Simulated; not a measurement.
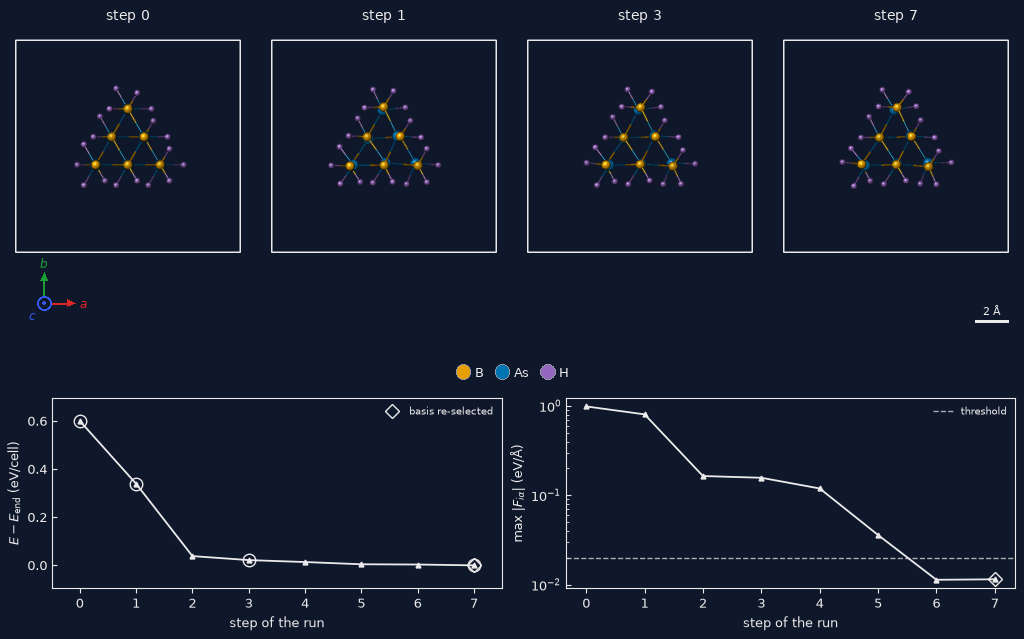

Frames of a relaxation of a wire of composition BAsH$_{3}$, marked on the history of the run. A ball-and-stick model of the cell of the calculation, with the vacuum cut short, seen along the c axis.

Case: wire along [1 1 1], 12 atoms a period, capped with H.

All numbers below come from DFT PBE, scalar-relativistic, plane waves, PAW. Set-up: plane-wave cutoff 420 eV; k-point mesh 1 × 1 × 4; occupations gaussian; smearing width 0.05 eV; no spin polarisation; cell relaxed at fixed a, b, alpha, beta, gamma; force threshold 0.02 eV/Å; at most 45 steps.

Describe the path.

The largest moves relative to the centre of the atoms, 0.27 Å, are those of H atoms. Largest moves by element: H 0.27 Å, As 0.13 Å, B 0.13 Å. Along the periodic axis the drawn cell goes c 8.329 → 8.410 Å (+1.0 %). Near-neighbour distances that change, for instance: As–B 2.082 → 2.064 Å, B–H 1.190 → 1.206 Å. Among the angles between lasting bonds that change: H–As–H 109.5° → 98.5°, B–As–B 109.5° → 118.2°, H–B–H 109.5° → 115.4°. Over 6 accepted moves (7 points after the start) the energy falls by 0.601 eV per cell of the calculation. The largest force component goes from 0.99 to 0.012 eV/Å. The SCF was repeated once at an unchanged geometry on a basis and grid sized afresh for the cell, which shifted the energy by 3.4 meV per cell of the calculation at most. Energy changes below include the shifts from bases selected anew. From step 0 to 1: As and H atoms move most (0.16 Å), energy −0.261 eV per cell of the calculation. From step 1 to 3: H atoms move most (0.21 Å), energy −0.317 eV per cell of the calculation. From step 3 to 7: H atoms move most (0.09 Å), energy −21.9 meV per cell of the calculation.

A run of the PBE cell relaxation behind this (30 atoms in its input) took 3.4 min of wall time on 4 threads of Arm Neoverse V1, with a peak memory of 2.5 GiB. Command: `dft run input.yaml --threads 4 --pin off --max-ram 11264MiB --backend cpu --events-out ev --progress --plain --runs-dir out`. The host was shared, so the time is rough. The program was a development build.
